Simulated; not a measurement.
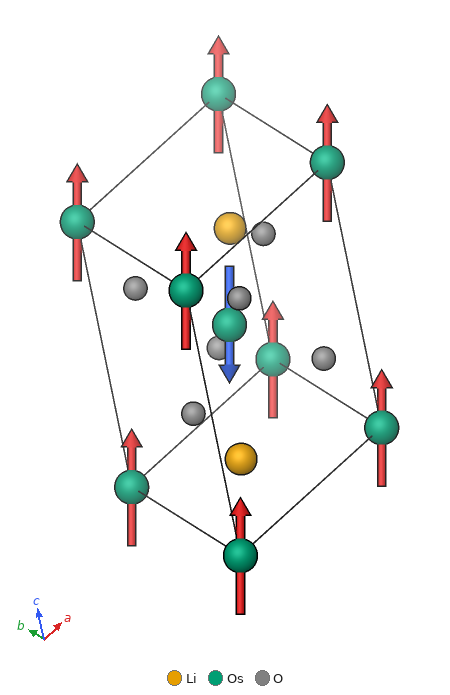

This spheres-only model is shown slightly off an axis. The frame is the cell (the run's own, in a reduced setting); atoms at its boundary are shown with their periodic copies. Arrows are the site magnetic moments above 0.25 μB (those induced on non-metal atoms are left out); longer means larger, and red and blue are up and down (without spin-orbit coupling the axis itself is arbitrary).

This is the state reached for LiOsO3. Setup: unnamed code, DFT PBE, scalar-relativistic, plane waves, PAW; E_cut = 420 eV, k-points about 0.17 Å⁻¹ apart, Gaussian smearing of 0.1 eV, collinear spins.

Describe the spin arrangement.

Antiferromagnetic (within this cell). Site moments: 1 Os +0.7 μB and 1 Os −0.7 μB. The net spin moment of the whole cell is 0.0 μB.

It goes back to a structure listed in the Materials Project. Atoms and cell were optimised with DFT PBE, scalar-relativistic, plane waves, PAW.

The PBE cell relaxation behind this (10 atoms in its input) took 16 min on 2 threads of Intel Xeon Platinum 8259CL (Skylake/Cascade Lake). The host was shared, so the time is rough. The program was a development build.
